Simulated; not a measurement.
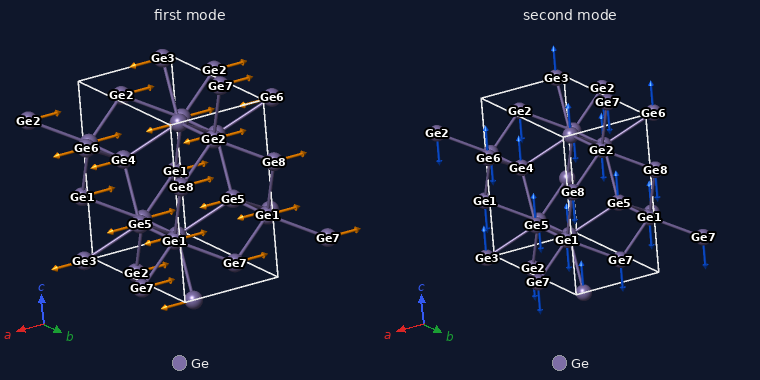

The system is Ge (P6_3/mmc, No. 194; 8 atoms in the cell); the picture shows the reference structure; its two panels give the patterns of the first and the second mode as arrows. 
- The energy is mapped over two normal modes frozen in (zone-centre modes of the 8-atom cell of this scan, which folds in the wave vector (0, 1/2, 0) of the primitive cell).
- The first coordinate is: amplitude of mode 4 (53 cm⁻¹), largest displacement; the second: amplitude of mode 5 (53 cm⁻¹), largest displacement.
- Nothing is relaxed (the cell and all other modes fixed).
- The scan uses a 9 × 9 grid; 25 points were computed and 56 follow by symmetry.
- Points are written as (first, second).
- Energies are in eV per cell, from the lowest grid point.
- The lowest point has no gap; 44 points of the grid have one on the k-mesh.
- These are results of an electronic-structure code, DFT PBE, scalar-relativistic, plane waves, PAW, not measurements. Settings: cutoff 420 eV, k-mesh 10×6×6 in the order of the run's cell vectors, gaussian smearing 0.15 eV, no spin polarisation.

Its coordinates:

```
CELL_PARAMETERS angstrom
-4.05849 0.00000 0.00000
0.00000 0.00000 -6.69306
0.00000 -7.02950 0.00000
ATOMIC_POSITIONS crystal
Ge 0.00000 0.93721 0.33333
Ge 0.50000 0.93721 0.83333
Ge 0.50000 0.43721 0.16667
Ge 0.00000 0.43721 0.66667
Ge 0.00000 0.56279 0.33333
Ge 0.50000 0.56279 0.83333
Ge 0.50000 0.06279 0.16667
Ge 0.00000 0.06279 0.66667
```

Range: amplitude of mode 4 (53 cm⁻¹), largest displacement from −0.315 to 0.315 Å; amplitude of mode 5 (53 cm⁻¹), largest displacement from −0.315 to 0.315 Å.

What will the energy surface look like?

Answer. The lowest grid point is at (0.000 Å, 0.000 Å). It is the only kind of minimum in the scanned range. The highest grid point, (−0.315 Å, −0.315 Å), lies 0.717 eV above the lowest.

```
second ↓, first →  −0.315  −0.236  −0.158  −0.079  0.000  0.079  0.158  0.236  0.315
            0.315   0.717   0.552   0.435   0.366  0.343  0.366  0.435  0.552  0.717
            0.236   0.552   0.388   0.274   0.207  0.185  0.207  0.274  0.388  0.552
            0.158   0.435   0.273   0.163   0.099  0.079  0.099  0.163  0.273  0.435
            0.079   0.365   0.206   0.099   0.039  0.019  0.039  0.099  0.206  0.365
            0.000   0.342   0.184   0.079   0.019  0.000  0.019  0.079  0.184  0.342
           −0.079   0.365   0.206   0.099   0.039  0.019  0.039  0.099  0.206  0.365
           −0.158   0.435   0.273   0.163   0.099  0.079  0.099  0.163  0.273  0.435
           −0.236   0.552   0.388   0.274   0.207  0.185  0.207  0.274  0.388  0.552
           −0.315   0.717   0.552   0.435   0.366  0.343  0.366  0.435  0.552  0.717
```

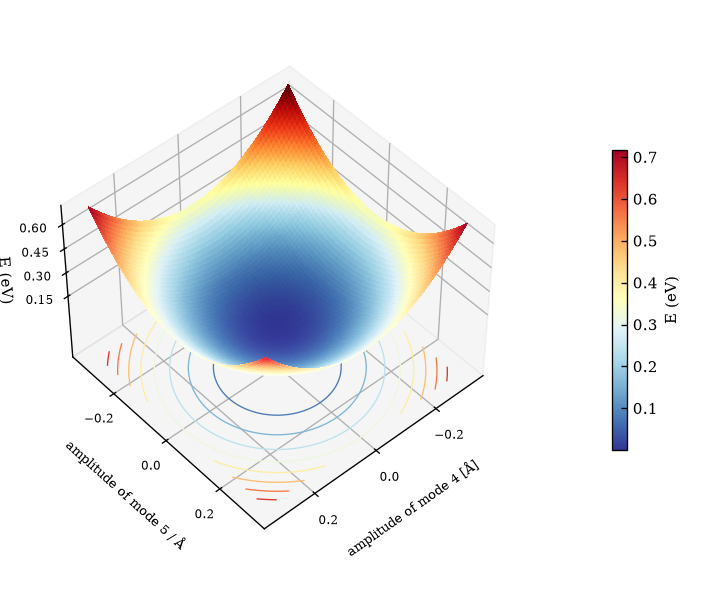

The picture shows a relief with its contours projected below. Between grid points the surface is interpolated.

Each point was launched as `dft run input.yaml --threads 4 --pin off --max-ram 8192MiB --backend cpu --events-out ev --progress --plain --runs-dir out`. The whole map (25 points run) took 21 min on 4 threads of Arm Neoverse V1, on a shared host.

PAW datasets: the set soft_1.
